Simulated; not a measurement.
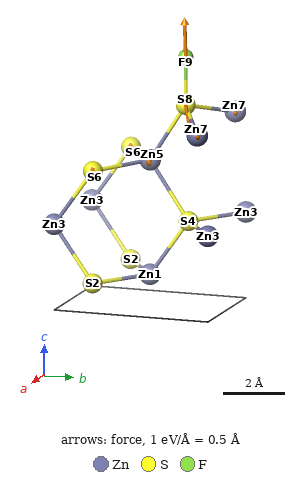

Starting geometry of a slab of composition Zn₄S₄F (cut from the F-43m phase) with the computed forces as orange arrows. A ball-and-stick model of the cell of the calculation, outlined in the plane, without the vacuum, seen slightly off an axis.

Case: F put at a top S site. The slab is the (1 1 0) face of ZnS with F on it. 4 atoms are held fixed.

These are results of DFT PBEsol, scalar-relativistic, plane waves, PAW, not measurements.

The input:
```yaml
crystal:
  lattice:
    - [3.7876303076, 0.0, 0.0]
    - [0.0, 5.3565181502, 0.0]
    - [0.0, 0.0, 24.6814454613]
  atoms:
    - { symbol: Zn, position: [0.5, 0.5, 0.3443882577] }
    - { symbol: S, position: [0.0, 0.25, 0.3443882577] }
    - { symbol: Zn, position: [0.0, 0.0, 0.4211185755] }
    - { symbol: S, position: [0.5, 0.75, 0.4211185755] }
    - { symbol: Zn, position: [0.5, 0.5012070716, 0.5008413475] }
    - { symbol: S, position: [0.0, 0.2525652059, 0.4980940508] }
    - { symbol: Zn, position: [0.0, -0.0686221774, 0.5573101814] }
    - { symbol: S, position: [0.5, 0.7323613234, 0.5795877502] }
    - { symbol: F, position: [0.5, 0.7323613234, 0.6452241005], spin: 1.0 }
basis:
  ecutwfc: 420
kpoints:
  mp_grid: { grid: [7, 5, 1] }
hamiltonian:
  xc: pbesol
scf:
  occupations: { method: gaussian, width: 0.05 }
output:
  forces: true
  eigenvalues: true
  populations: true
magnetization:
  spin_polarized: true
relax:
  adjacent_minimum: "off"
  f_tol: 0.03
  max_steps: 70
  constraints: [{ sites: [0, 1, 2, 3] }]
efield:
  axis: 3
  dipole_correction: true
  ramp_width: 0.04
```

Launched with:
```bash
dft run input.yaml --threads 2 --pin off --max-ram 5120MiB --backend cpu --events-out ev --progress --plain --runs-dir out
```

**What follows when this structure is relaxed?**

It isn't relaxed: the largest force vector, on F9, is 2.67 eV/Å. The final displacements follow the starting forces only in part (cosine between the two patterns 0.45). The energy falls by 0.210 eV per cell of the calculation in 5 geometry steps. The largest force component left free by the constraints goes from 2.7 to 0.019 eV/Å. The atom that moves furthest is F9 (0.27 Å at 37° to the normal (+c side)). By element the largest moves are F 0.27 Å, S 0.08 Å, Zn 0.05 Å. The cell stays as it was. Some distances before and after: S8–F9 1.620 → 1.760 Å, Zn5–S8 2.304 → 2.398 Å, Zn3–S6 2.332 → 2.352 Å, S4–Zn5 2.376 → 2.364 Å. Among the angles between lasting bonds that change: Zn7–S8–F9 104.2° → 107.8°, Zn5–S8–F9 147.5° → 144.1°, S6–Zn5–S8 109.5° → 107.3°. The program noted that the starting moments weren't kept. The run may lie on a higher electronic state than the lowest, so the end point isn't shown to be the ground-state structure.

Limits of the set-up: the periodic images lie only 3.8 Å apart, so the values are limited by the cell's size.

Cost: the PBEsol relaxation behind this (9 atoms in its input) took 4.6 min of wall time on 2 threads of Intel Xeon 6975P-C (Granite Rapids), with a peak memory of 1.1 GiB. The host was shared with other jobs. The program was a development build.
